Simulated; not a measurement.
**Single-point calculation of SrHfO₃**

The run: single-point calculation of SrHfO₃ (10 atoms in the cell). Method and program: DFT PBE, scalar-relativistic, plane waves, PAW, no spin polarisation.

The structure derives from a Materials Project entry. Figures and captions count atoms from 1; the log counts them from 0 in places.

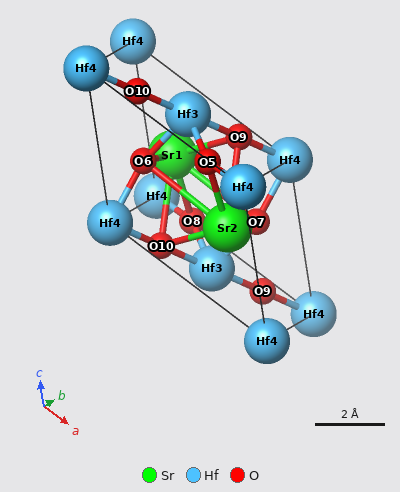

Fig. 1: The structure as given in the input (ball-and-stick view of the cell of the calculation, seen slightly off an axis; atoms are numbered from 1 in the order of the input). An atom can appear more than once, as a periodic image.

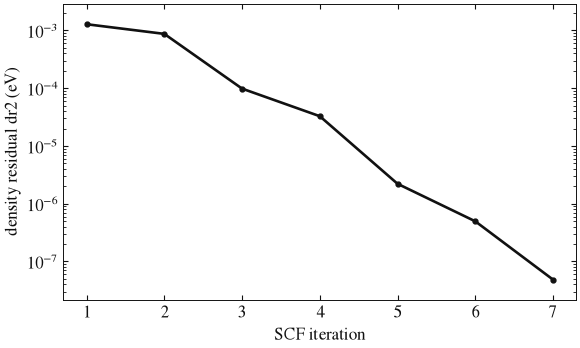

Fig. 2: Convergence of the self-consistent field: density residual dr2 against the SCF iteration. The residual falls at every step.

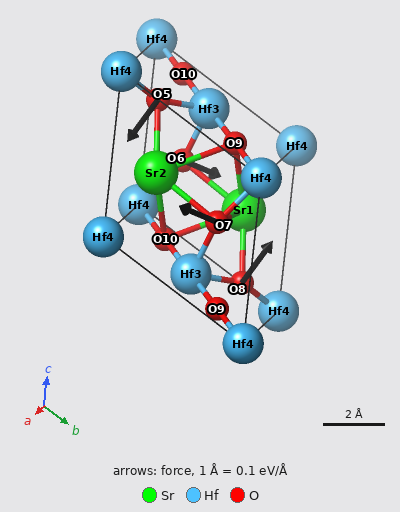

Fig. 3: Forces on the atoms as black arrows (ball-and-stick view of the cell of the calculation, seen slightly off an axis; atoms are numbered from 1 in the order of the input). The largest act on O5, O6, O7, O8 (0.18 eV/Å). The geometry is not a stationary point of this energy.

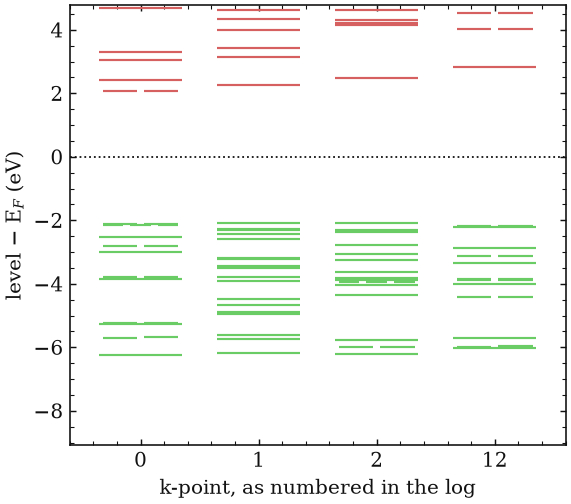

Fig. 4: Kohn–Sham levels near the Fermi level (dotted) at the few k-points that the log prints; levels within 0.02 eV of each other stand side by side. Among these points the highest filled and lowest empty levels are 4.17 eV apart, which is the gap on the mesh.

The input and output of the run follow.

Input file
```yaml
crystal:
  lattice:
    - [-2.86398873, 2.86398873, 4.13293602]
    - [2.86398873, -2.86398873, 4.13293602]
    - [2.86398873, 2.86398873, -4.13293602]
  atoms:
    - { symbol: Sr, position: [0.25, 0.75, 0.5] }
    - { symbol: Sr, position: [0.75, 0.25, 0.5] }
    - { symbol: Hf, position: [0.5, 0.5, 0.0] }
    - { symbol: Hf, position: [0.0, 0.0, 0.0] }
    - { symbol: O, position: [0.69841257, 0.19841257, 0.89682514] }
    - { symbol: O, position: [0.19841257, 0.30158743, 0.5] }
    - { symbol: O, position: [0.80158743, 0.69841257, 0.5] }
    - { symbol: O, position: [0.30158743, 0.80158743, 0.10317486] }
    - { symbol: O, position: [0.75, 0.75, 0.0] }
    - { symbol: O, position: [0.25, 0.25, 0.0] }
basis:
  ecutwfc: 420
kpoints:
  mp_grid: { grid: [4, 4, 4] }
hamiltonian:
  xc: pbe
scf:
  occupations: { method: gaussian, width: 0.1 }
output:
  forces: true
  stress: true
  eigenvalues: true
```

Launched with:
```bash
dft run input.yaml --threads 8 --pin off --max-ram 16384MiB --backend cpu --events-out ev --progress --plain --runs-dir out
```

The program's output
```
Engine: dft, aarch64-unknown-linux-gnu
Pseudopotentials: kind: paw
Pseudopotential: Sr, paw, valence charge 10, recommended cutoff 420 eV (normal), Sr.paw
Pseudopotential: Hf, paw, valence charge 26, recommended cutoff 420 eV (normal), Hf.paw
Pseudopotential: O, paw, valence charge 6, recommended cutoff 420 eV (normal), O.paw
Functional definition: PBE
  parameter kappa = 0.804
  parameter beta = 0.06672455060314922
  exchange = pbe_x(kappa = kappa, mu = beta*pi^2/3)
  correlation = pbe_c(beta = beta)
Crystal: 10 atoms, lattice volume = 135.600 Å³
Basis set: ecut = 420 eV, 2677 PW (Γ), exchange–correlation on 80×80×80 points (8 copies of the dense FFT grid, shifted against one another)
Bands: 65, of which v1, the nominal top of the filled ones, is band 54 counted from 1 (53 counted from 0)
Symmetry: 16 space group operations
Space group: I4/mcm (ITA 140), of the structure as read, at distance tolerance 5.1e-5 Å
k-points: 13 of 64
Non-local potential: Sr, projectors of the file, l = 0: 3, l = 1: 2, l = 2: 2
Non-local potential: Hf, projectors of the file, l = 0: 3, l = 1: 2, l = 2: 2, l = 3: 3
Non-local potential: O, projectors of the file, l = 0: 2, l = 1: 2, l = 2: 1
PAW form: soft (Blöchl's): semilocal exchange-correlation on the pseudo side does not see the compensation charge
PAW one-centre angular grid: Sr, 110 points (default); XC on 64 Gauss nodes
PAW one-centre angular grid: Hf, 590 points (default); XC on 64 Gauss nodes
PAW one-centre angular grid: O, 110 points (default); XC on 64 Gauss nodes
Initial density: superposition of atomic densities (neutral atoms: chi_scale 0, normalization atom), corrected by the library's trained network
Initial wavefunctions: pseudopotential atomic-orbital guess
Functional: x = pbe(κ = 0.804, μ = 0.2195149727645171), c = pbe(β = 0.06672455060314922)
SCF iter   1: F=—  HF=-41954.111484 eV  |F-HF|=—  |Δ(HF+E_count)|=         —  Δρ=1.17e-3  dr2=1.28e-3  ethr=1.77e-3  ⟨swp⟩=9.7  Hψ=3796  notcnv=0
preconditioner: auto → Resta (q_TF=auto, 2.627 Å⁻¹)  ε∞=4.3  [insulator: Δε(μ)=4.159 eV  Ē_g=17.930 eV  σ=0.100 eV  W_gap=1.00  n_scr=50 (ndim 8)  ℏωp=32.5 eV  f_vac=0.012  D(μ)=0.00/eV (n_scr^D=0)  ε∞_Penn≈4.3]
SCF iter   2: F=—  HF=-41954.120486 eV  |F-HF|=—  |Δ(HF+E_count)|=   9.00e-3  Δρ=8.89e-4  dr2=8.71e-4  ethr=1.18e-6  ⟨swp⟩=3.2  Hψ=2201  notcnv=0
SCF iter   3: F=—  HF=-41954.120566 eV  |F-HF|=—  |Δ(HF+E_count)|=   7.95e-5  Δρ=3.61e-4  dr2=9.82e-5  ethr=8.07e-7  ⟨swp⟩=2.0  Hψ=1354  notcnv=0
automatic band count: iteration 3 solves 63 bands in place of 65: the levels show a gap, and the empty bands left out lie too high to hold charge; the band table lists the bands solved (type scf.n_extra_bands for more)
SCF iter   4: F=—  HF=-41954.120671 eV  |F-HF|=—  |Δ(HF+E_count)|=   1.05e-4  Δρ=1.74e-4  dr2=3.27e-5  ethr=9.10e-8  ⟨swp⟩=2.0  Hψ=1006  notcnv=0
SCF iter   5: F=—  HF=-41954.120692 eV  |F-HF|=—  |Δ(HF+E_count)|=   2.09e-5  Δρ=4.16e-5  dr2=2.21e-6  ethr=3.02e-8  ⟨swp⟩=2.0  Hψ=1483  notcnv=0
SCF iter   6: F=—  HF=-41954.120691 eV  |F-HF|=—  |Δ(HF+E_count)|=   1.31e-6  Δρ=1.96e-5  dr2=4.95e-7  ethr=2.05e-9  ⟨swp⟩=2.0  Hψ=1478  notcnv=0
SCF iter   7: F=-41954.120691 eV  HF=-41954.120691 eV  |F-HF|=1.11e-8  |Δ(HF+E_count)|=   8.78e-8  Δρ=5.76e-6  dr2=4.84e-8  ethr=9.26e-11  ⟨swp⟩=7.5  Hψ=3920  notcnv=0
SCF 1 converged in 7 iterations: F = -41954.120691 eV  dr2 = 4.84e-8
  greatest PAW one-centre occupation: 0.999 electrons in one spin orbital (limit 2), on the Hf atom at site 3 (counted from 0), in its partial waves of l = 0
SCF converged after 7 iterations
Free energy (F): -41954.120691 eV
Harris-Foulkes:  -41954.120691 eV  (|F-HF|=1.11e-8)
Internal energy: -41954.120691 eV  (E = F + TS)
E sigma→0 (E₀):  -41954.120691 eV
Fermi energy:    13.165778 eV
--- Per-component energies (eV) ---
  E_band       = -204.328010
  E_kinetic    = 2394.179160
  E_local      = -16145.543840  (includes V_loc(G=0)·N_el)
  E_nonlocal   = -1792.630411
  E_hartree    = 7110.674105
  E_xc         = -1395.653224
  E_vxc        = -1429.536916  (∫ρ·V_xc dr)
  E_paw        = -20195.069940  (= ΣΔE_a)
  E_vpaw       = 2547.834688  (= ΣTr[D̂ρ^β])
  E_aug_tail   = 0.014917  (compensation charges beyond the density's cutoff)
  E_ewald      = -11930.091456
  E_smearing   = -0.000000  (= −TS)
  E_closure    = -0.000000  (closes the sum)
  Σ components = -41954.120691   (vs F -41954.120691, Δ=0.00e0)
--- Forces (eV/Å), atoms counted from 1 ---
  atom   1  Sr     0.00000000     0.00000000     0.00000000
  atom   2  Sr    -0.00000000     0.00000000    -0.00000000
  atom   3  Hf     0.00000000     0.00000000    -0.00000000
  atom   4  Hf     0.00000000     0.00000000    -0.00000000
  atom   5  O     -0.12580526    -0.12580526    -0.00000000
  atom   6  O      0.12580526    -0.12580526     0.00000000
  atom   7  O     -0.12580526     0.12580526     0.00000000
  atom   8  O      0.12580526     0.12580526     0.00000000
  atom   9  O     -0.00000000     0.00000000     0.00000000
  atom  10  O      0.00000000     0.00000000    -0.00000000
  max |Σ_I F_I| component: 2.79e-17 eV/Å
--- Stress (GPa, compression-positive) ---
        5.873866       0.000000       0.000000
        0.000000       5.873866      -0.000000
        0.000000      -0.000000       5.555538
  P = ⅓ Tr σ = 5.7678 GPa (57.678 kbar)
--- Band table (eV; the first three rows and the last of 13) ---
  k-point 0: bands = ["-48.4403", "-48.4378", "-21.4758", "-21.4399", "-17.4278", "-17.4103", "-17.4103", "-17.2903", "-17.2603", "-17.2603", "-5.6596", "-5.3283", "-5.0373", "-4.3523", "-4.3523", "-4.2910", "-3.7034", "-3.7034", "-3.4494", "-3.3088", "-3.3088", "-3.1679", "1.7003", "1.7067", "1.7067", "1.7409", "1.7438", "1.7438", "1.7443", "1.7461", "1.7617", "1.7618", "1.7618", "1.8337", "1.8374", "1.8374", "6.9319", "7.4613", "7.4745", "7.8936", "7.9437", "7.9437", "9.3286", "9.3848", "9.3848", "10.1720", "10.3650", "10.3650", "10.6278", "11.0135", "11.0182", "11.0182", "11.0645", "11.0645", "15.2515", "15.2515", "15.5846", "16.2088", "16.4555", "17.8602", "17.9701", "17.9701", "17.9930"]
  k-point 1: bands = ["-48.4399", "-48.4383", "-21.4706", "-21.4455", "-17.4315", "-17.4142", "-17.3396", "-17.3314", "-17.2874", "-17.2574", "-5.7375", "-5.1514", "-4.9043", "-4.7948", "-4.5585", "-4.4418", "-3.5824", "-3.4381", "-3.3776", "-3.3630", "-3.1821", "-2.9266", "1.7020", "1.7080", "1.7413", "1.7446", "1.7454", "1.7473", "1.7482", "1.7502", "1.7563", "1.7565", "1.7606", "1.7666", "1.8330", "1.8363", "6.9856", "7.4332", "7.5523", "8.2094", "8.2686", "8.4975", "8.7019", "9.2401", "9.3700", "9.6542", "9.7160", "9.9351", "9.9645", "10.5706", "10.7400", "10.8675", "10.8880", "11.0771", "15.4300", "16.3175", "16.5790", "17.1500", "17.5095", "17.7976", "18.0042", "18.3471", "18.6295"]
  k-point 2: bands = ["-48.4394", "-48.4388", "-21.4654", "-21.4511", "-17.4351", "-17.4186", "-17.4159", "-17.2845", "-17.2546", "-17.2499", "-5.8709", "-5.2274", "-4.9683", "-4.9239", "-4.7231", "-4.2440", "-3.4563", "-3.4268", "-3.3817", "-3.1540", "-3.0523", "-2.7304", "1.7031", "1.7085", "1.7163", "1.7404", "1.7447", "1.7462", "1.7508", "1.7510", "1.7532", "1.7554", "1.7637", "1.8144", "1.8328", "1.8366", "6.9404", "7.1743", "7.1869", "7.4003", "8.8076", "9.1221", "9.2126", "9.2276", "9.2306", "9.2816", "9.3483", "9.5254", "9.9118", "10.1186", "10.4036", "10.7932", "10.8516", "11.0780", "15.6511", "17.3277", "17.3729", "17.4817", "17.7938", "18.0812", "18.6783", "18.8824", "19.0022"]
  k-point 12: bands = ["-48.4397", "-48.4385", "-21.4657", "-21.4509", "-17.4341", "-17.4166", "-17.4166", "-17.2791", "-17.2554", "-17.2554", "-5.9634", "-5.2683", "-4.9678", "-4.6535", "-4.6535", "-4.3126", "-3.4943", "-3.4943", "-3.3899", "-3.1068", "-3.1068", "-2.8082", "1.7100", "1.7103", "1.7103", "1.7404", "1.7452", "1.7459", "1.7486", "1.7486", "1.7562", "1.7562", "1.7621", "1.8123", "1.8376", "1.8376", "7.1485", "7.1795", "7.1923", "7.4683", "8.7646", "8.7646", "9.1475", "9.2831", "9.2831", "9.3059", "9.3059", "9.8300", "10.0259", "10.0259", "10.3055", "10.9548", "10.9828", "10.9828", "15.9893", "17.2032", "17.2032", "17.6997", "17.7023", "17.9953", "18.2748", "18.2748", "18.3950"]
```

Key numbers

- outcome: converged
- space group (tolerance 0.01 Å): I4/mcm (140)
- electrons treated: 108
- free energy: −41954.1207 eV
- Fermi energy: 13.166 eV
- gap on the k-point mesh: 4.17 eV
- pressure: 5.77 GPa
- largest force (length of the vector): 0.178 eV/Å
- hardware: 8 threads of Arm Neoverse V1, 24 GiB of memory available, shared host
- wall time: 1.4 s (CPU time 9.3 s)
- peak memory: 0.71 GiB

Remarks

Spin–orbit coupling is left out, which matters for Hf. The cell is under a pressure of 5.8 GPa at this level, so it is not at its equilibrium volume.
